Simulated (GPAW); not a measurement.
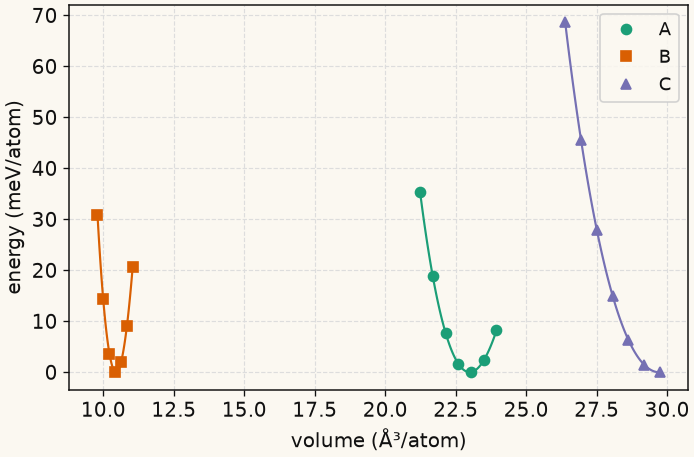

The figure shows the energy against volume, with one curve for each compound, for AlN, GaAs and HgSe (all in space group F-43m (No. 216)). The labels are replaced by letters.

Calculation (GPAW 26.7.0): PAW DFT in plane waves, on a grid or in atomic orbitals, no spin polarisation; energies at scaled volumes of the given cell, shape and fractions fixed, counted from the fit's minimum, third-order Birch-Murnaghan fit. Level: mBEEF.

```csv
setting,value
occupations,Fermi–Dirac
smearing width,0.05 eV
potentials,GPAW PAW data sets (gpaw data 1.2.1)
```

Which letter stands for which compound?

A: GaAs; B: AlN; C: HgSe.

Limits of the calculation: the fit and the printed pressures may not fully agree, or the minimum may lie near the end of the range; spin-orbit coupling left out, heavy elements (HgSe).

Timing: 3 timed runs behind this (mBEEF equation of state; inputs of 2 atoms) took 5 to 11 min of wall time each, on one thread of various Arm Neoverse and Intel Xeon processors. The hosts were shared with other jobs.
